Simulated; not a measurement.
Read the following structure.

```cif
data_structure
_symmetry_space_group_name_H-M 'P 1'
_symmetry_Int_Tables_number 1
_cell_length_a 13.6750
_cell_length_b 6.6903
_cell_length_c 8.0960
_cell_angle_alpha 90.000
_cell_angle_beta 125.087
_cell_angle_gamma 90.000
_cell_volume 606.10
loop_
_atom_site_label
_atom_site_type_symbol
_atom_site_fract_x
_atom_site_fract_y
_atom_site_fract_z
_atom_site_occupancy
K1 K 0.32559 0.00692 0.75618 1
K2 K 0.17441 0.50692 0.74382 1
K3 K 0.67441 0.99308 0.24382 1
K4 K 0.82559 0.49308 0.25618 1
Pa1 Pa 0.00000 0.02241 0.75000 1
Pa2 Pa 0.00000 0.97759 0.25000 1
F1 F 0.57693 0.63690 0.06927 1
F2 F 0.92307 0.13690 0.43073 1
F3 F 0.42307 0.36310 0.93073 1
F4 F 0.07693 0.86310 0.56927 1
F5 F 0.88582 0.77324 0.56463 1
F6 F 0.11418 0.77324 0.93537 1
F7 F 0.11418 0.22676 0.43537 1
F8 F 0.88582 0.22676 0.06463 1
F9 F 0.17900 0.11583 0.85584 1
F10 F 0.32100 0.61583 0.64416 1
F11 F 0.82100 0.88417 0.14416 1
F12 F 0.67900 0.38417 0.35584 1
F13 F 0.00000 0.35233 0.75000 1
F14 F 0.00000 0.64767 0.25000 1
K5 K 0.82559 0.50692 0.75618 1
K6 K 0.67441 0.00692 0.74382 1
K7 K 0.17441 0.49308 0.24382 1
K8 K 0.32559 0.99308 0.25618 1
Pa3 Pa 0.50000 0.52241 0.75000 1
Pa4 Pa 0.50000 0.47759 0.25000 1
F15 F 0.07693 0.13690 0.06927 1
F16 F 0.42307 0.63690 0.43073 1
F17 F 0.92307 0.86310 0.93073 1
F18 F 0.57693 0.36310 0.56927 1
F19 F 0.38582 0.27324 0.56463 1
F20 F 0.61418 0.27324 0.93537 1
F21 F 0.61418 0.72676 0.43537 1
F22 F 0.38582 0.72676 0.06463 1
F23 F 0.67900 0.61583 0.85584 1
F24 F 0.82100 0.11583 0.64416 1
F25 F 0.32100 0.38417 0.14416 1
F26 F 0.17900 0.88417 0.35584 1
F27 F 0.50000 0.85233 0.75000 1
F28 F 0.50000 0.14767 0.25000 1
```

### What does this file describe?

Chemical formula K2PaF7. Space group: C2/c (No. 15). Lattice: base-centred monoclinic. Atoms per cell: 40 (8 K, 4 Pa, 28 F). With all contacts inside bonding distance counted, the coordination numbers are K 9, Pa 9 and F 3 to 4 (mean 3.9).

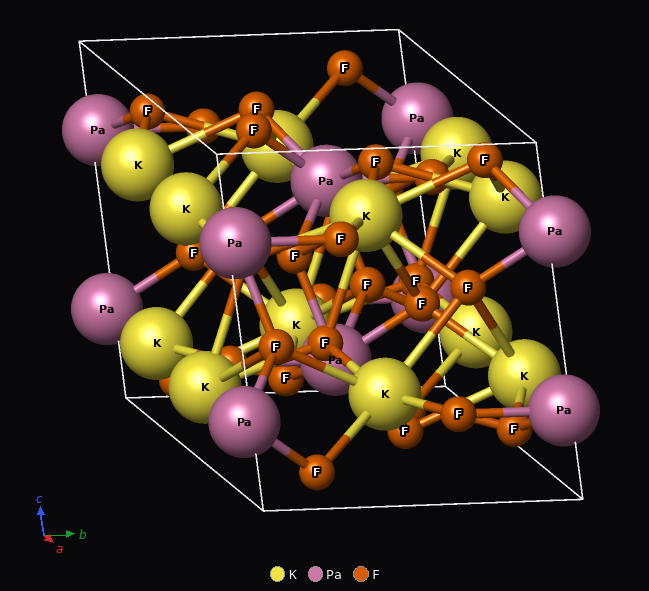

We look at a ball-and-stick model of the crystal slightly off an axis. The frame is the conventional unit cell; atoms at its boundary are shown with their periodic copies. Colours: potassium yellow, protactinium pink, fluorine orange.

The starting point was a measured structure from the Crystallography Open Database. The atoms were relaxed in a fixed cell with DFT, PBE, plane-wave PAW, scalar-relativistic.

A run of the calculation behind this (20 atoms in its input) took 2.2 min on one thread of Arm Neoverse V1. Command: `dft run input.yaml --threads 1 --pin off --max-ram 3072MiB --backend cpu --events-out ev --progress --plain --runs-dir out`. The host was shared, and the program was a development build.
